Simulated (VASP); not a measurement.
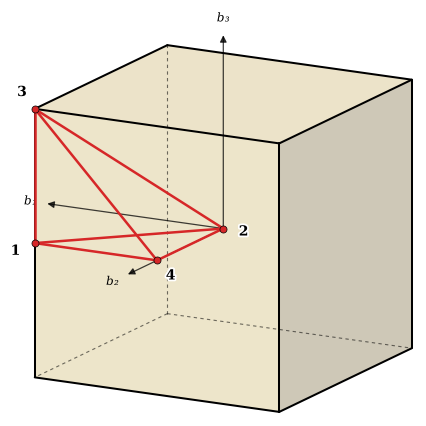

The first Brillouin zone of a simple cubic lattice (cP; extended symbol cP2) is drawn with its special points numbered. Crystal: KCaF₃, the geometry relaxed with VASP 6.6.1, VASP Kohn-Sham DFT of a periodic cell, LAK, VASP PAW PBE potentials, recommended. Geometry calculated from the standardised cell; symmetry tolerance 0.002 Å.

a = 4.417 Å, b = 4.417 Å, c = 4.417 Å, α = 90.00°, β = 90.00°, γ = 90.00°.

Labels and path follow the convention of Hinuma et al. (2017), as computed by seekpath; the arrows show the directions of the reciprocal primitive vectors b₁, b₂, b₃, in which coordinates are given.

### Give the label and coordinates of each numbered point.

```csv
no.,label,coordinates
1,M,"(1/2, 1/2, 0)"
2,Γ,"(0, 0, 0)"
3,R,"(1/2, 1/2, 1/2)"
4,X,"(0, 1/2, 0)"
```

The LAK cell relaxation behind this (5 atoms in its input) took 5.9 min of wall time on one MPI rank of Intel Xeon 6975P-C (Granite Rapids). Command: `mpirun -np 1 vasp_std > vasp.out`. The host was shared, so the time is rough.
